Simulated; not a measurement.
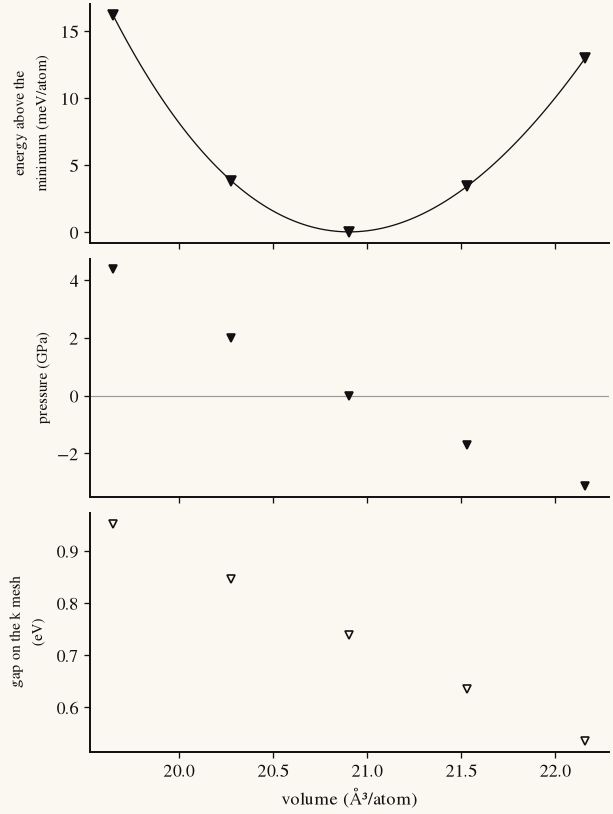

The figure shows the energy above the minimum, pressure and gap on the k mesh against volume for Ge, space group P4_32_12 (No. 96).

Cell as given: a = 5.949 Å, b = 5.949 Å, c = 7.089 Å, α = 90.00°, β = 90.00°, γ = 90.00°; 12 atoms.

Calculation: third-order Birch-Murnaghan fit to density functional energies at scaled volumes of the given relaxed cell, shape and atoms relaxed at each volume; energies count from the fitted minimum; plane waves with PAW datasets, Γ-centred k mesh. Level: r2SCAN, no spin polarisation.

- wave cutoff: 500 eV
- k mesh: 6×6×4
- occupations: Gaussian
- smearing width: 0.02 eV

Tabulate the plotted points.

```tsv
volume (Å³/atom)	energy above the minimum (meV/atom)	pressure (GPa)	gap on the k mesh (eV)
19.651	16.2	4.37	0.952
20.278	3.8	2.00	0.847
20.905	0.0	0.00	0.739
21.532	3.4	-1.70	0.635
22.159	13.0	-3.14	0.536
```

Caveats: a crossing between the sampled k points may be missed.

Run times: 5 of the runs behind this (inputs of 12 atoms) needed 3.7 to 4.9 min of wall time each (median 3.9 min), on 4 threads of Intel Xeon at 2.5 GHz (Skylake/Cascade Lake). The hosts were shared with other jobs. The program was a development build.
